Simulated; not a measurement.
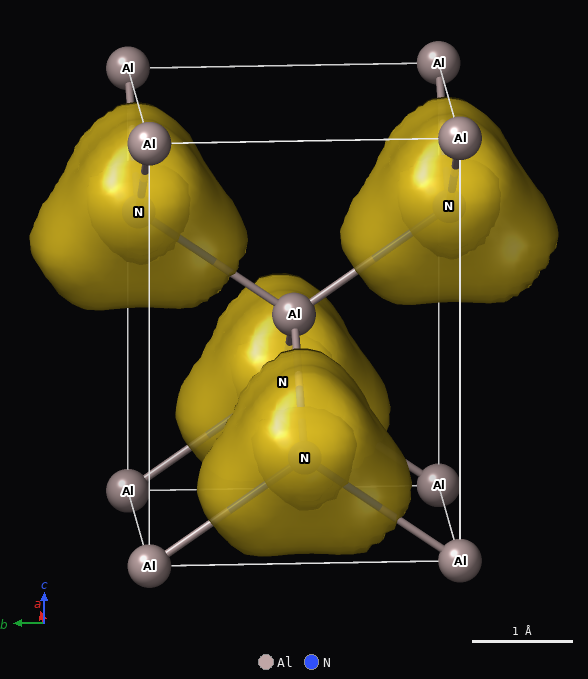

Figure 1: AlN. Isosurface of the ELF at 0.75 (yellow), seen at an oblique angle. Only the valence region is drawn (cores and ρ < 0.01 e/Å³ removed). Sticks mark near contacts.

Space group Imm2; a structure from a database of computed crystals, not necessarily the ambient phase; changed on purpose from its base cell (strain -0.0200 x Voigt [0, 0, 0, 1, 0, 0], atoms carried along).

Method: DFT r2SCAN, scalar-relativistic, plane waves, PAW.

Describe the localisation domains.

The surface consists of two regions on N in which the atom's valence shell and bonds are merged, counted in one cell of 4 atoms. Regions shared between cells count once.

Values along some short contacts:
Al–N (1.88 Å): the ELF peaks at about 0.90 between the atoms: a polar covalent bond.

Does the calculation make it a metal, or give it a gap?

It is gapped, with a Kohn–Sham gap of 3.9 eV on the k-point mesh, an upper bound to the gap of this method.

The r2SCAN single point behind this (2 atoms in its input) took 14 s (wall time) on one thread of Intel Xeon at 2.5 GHz (Skylake/Cascade Lake), with a peak memory of 0.42 GiB. The host was shared, so the time is rough. The program was a development build.
